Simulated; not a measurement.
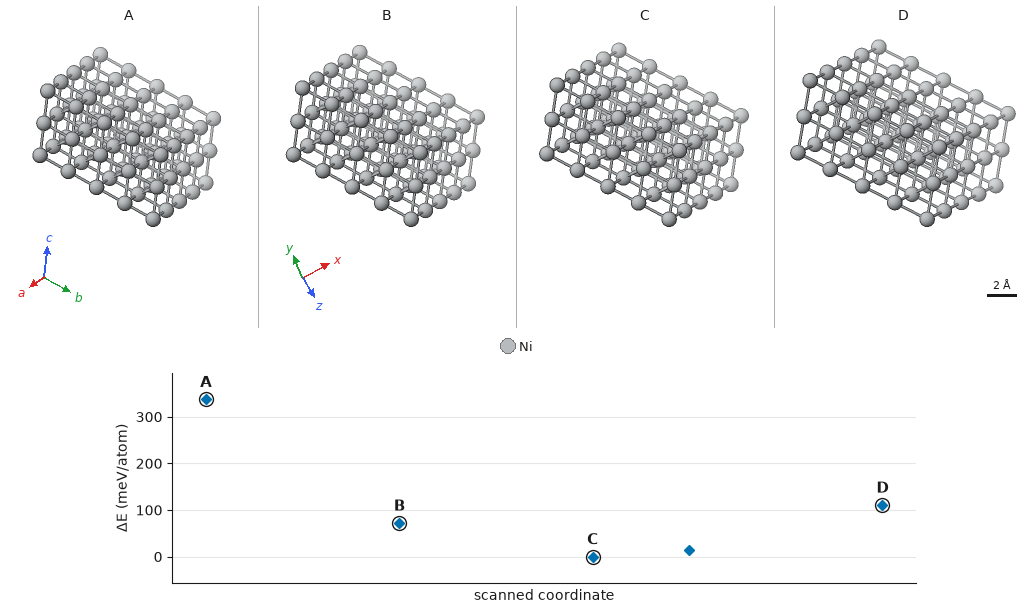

Frames of a one-coordinate scan of solid Ni (Im-3m). x, y and z are the Cartesian axes of the input. A ball-and-stick model of the cell of the calculation, repeated 4 × 4 × 2 with one cell outlined, seen slightly off an axis.

Computed with DFT PBE, scalar-relativistic, plane waves, PAW. (plane-wave cutoff 420 eV; k-point mesh 30 × 30 × 30; occupations gaussian; smearing width 0.15 eV; collinear spin). Energies (free energies at the smearing named) are counted from the relaxed crystal.

What is being scanned?

The cell is strained equally along x and y, with the atoms kept at their fractional coordinates. In the frames the strain is −0.10 (A), −0.05 (B), 0.00 (C), 0.075 (D). The lowest computed point lies at the strain 0.00 (0 meV/atom). At the ends of the scan the energy is 337 meV/atom (−0.10) and 111 meV/atom (0.075). The distortion takes the space group from Im-3m to I4/mmm. At the strain −0.10 the cell of the drawing goes a 2.425 → 2.266 Å, b 2.425 → 2.266 Å, c 2.425 → 2.266 Å, α 109.5° → 112.4°, β 109.5° → 112.4°, γ 109.5° → 103.7°.

Run times: 5 of the runs behind this (PBE single point) took 14 to 33 s of wall time each (median 32 s), on one thread of AMD EPYC 9R45 (Zen 5). Launch command: `dft run input.yaml --threads 1 --pin off --max-ram 2560MiB --backend cpu --events-out ev --progress --plain --runs-dir out`. The hosts were shared, and the program was a development build.
